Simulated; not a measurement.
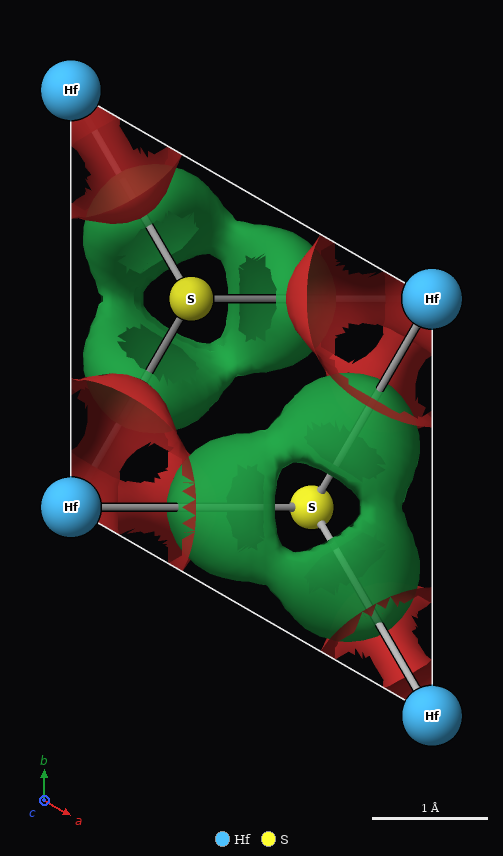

Figure. HfS$_{2}$. Deformation density (self-consistent density less superposed neutral spherical atoms): green surfaces at +0.06 and red ones at −0.06 e/Å³, in the conventional cell seen along the c axis (the regions close to the nuclei are left out). Cores are masked to 1.0 Å (Hf) and 0.7 Å (S).

Space group P-3m1. The cell comes from a database of computed structures, not from a measurement.

All numbers below come from an electronic-structure code, DFT PBE, scalar-relativistic, plane waves, PAW.

The plotted fields are those of the smooth pseudo-waves, so they aren't physical inside the PAW spheres.

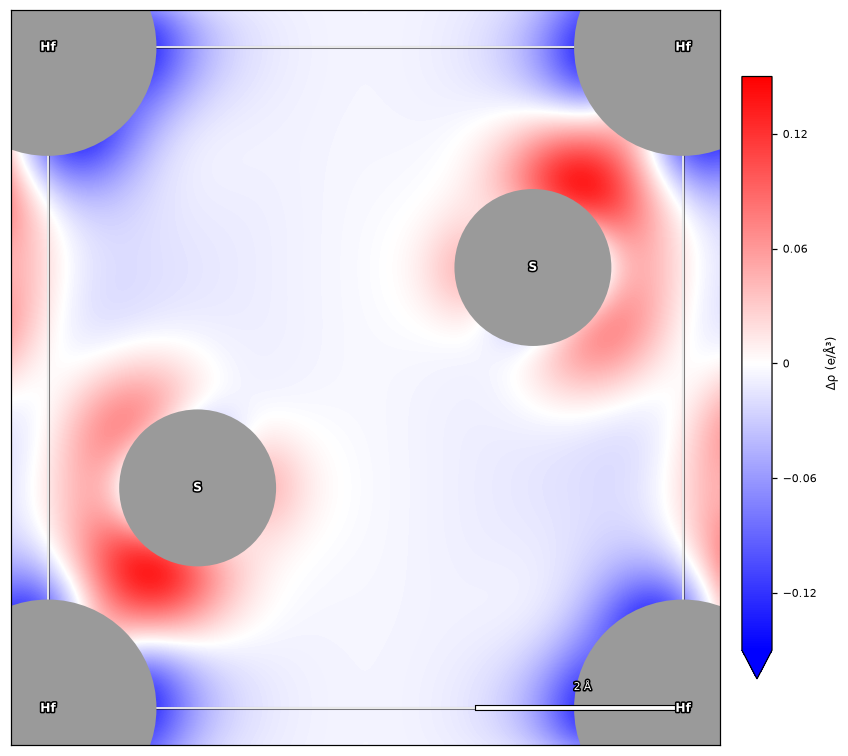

The same field as a map on the (110) plane of the conventional cell, with grey discs over the atomic cores.

Describe the bonding charge.

Answer. Hf–S (2.54 Å): Δρ is +0.1 e/Å³ at the midpoint. Over the whole cell, outside the masked cores, the largest gain, 0.13 e/Å³, lies 1.0 Å from a sulfur nucleus and 1.6 Å from a hafnium one, and the largest loss, 0.1 e/Å³, lies 1.1 Å from a hafnium nucleus. In all about 0.26 e an atom is rearranged against the free atoms. Bader charges: Hf +2.14 and S −1.07 e.

Cost: the run behind this (3 atoms in its input) took 33 s of wall time on one thread of Arm Neoverse V1, with a peak memory of 0.41 GiB. The command was `dft run input.yaml --threads 1 --pin off --max-ram 3072MiB --backend cpu --events-out ev --progress --plain --runs-dir out`. The host was shared, and the program was a development build.
